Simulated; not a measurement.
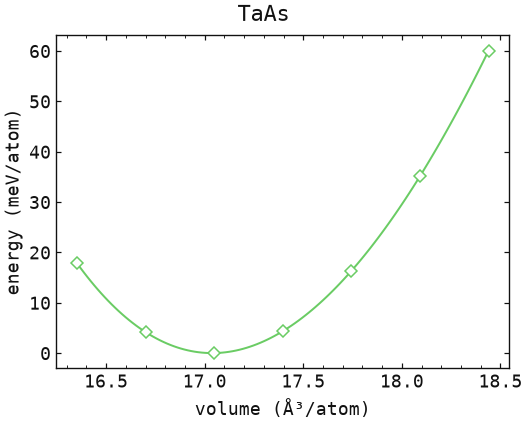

Plotted: energy against volume for TaAs, space group I4_1md (No. 109).

The given structure:
```yaml
crystal:
  lattice:
    - [-1.72181, 1.72181, 5.86794]
    - [1.72181, -1.72181, 5.86794]
    - [1.72181, 1.72181, -5.86794]
  atoms:
    - { symbol: Ta, position: [0.49997, 0.49997, 0.00000] }
    - { symbol: Ta, position: [0.24997, 0.74997, 0.50000] }
    - { symbol: As, position: [0.08263, 0.08263, 0.00000] }
    - { symbol: As, position: [0.83263, 0.33263, 0.50000] }
```

How it was computed, with an electronic-structure code: plane-wave DFT, no spin polarisation; energies at scaled volumes of the given cell, shape and fractions fixed, counted from the fit's minimum, third-order Birch-Murnaghan fit. Level: PBEsol.

- k mesh: 11×11×11
- occupations: Fermi–Dirac
- smearing width: 0.05 eV
- potentials: built-in PAW
- wave cutoff: 420 eV
- density cutoff: 1680 eV

From this curve and the settings, what does the calculation give for the pressure at the same points?

The pressure falls from 8.66 GPa at volume 16.35 Å³/atom to −12.79 GPa at 18.44 Å³/atom, and changes sign near 17.04 Å³/atom.

```tsv
volume (Å³/atom)	pressure (GPa)
16.35	8.66
16.70	4.03
17.05	-0.11
17.40	-3.82
17.74	-7.15
18.09	-10.12
18.44	-12.79
```

Caveats: the atomic fractions, and in a volume scan the shape, are frozen while scaling, which makes layered, chain and framework solids too stiff.

Run time: a run of the PBEsol equation of state behind this (4 atoms in its input) needed 2 min (wall time) on one thread of Intel Xeon at 2.3 GHz. The host was shared with other jobs. The program was a development build.
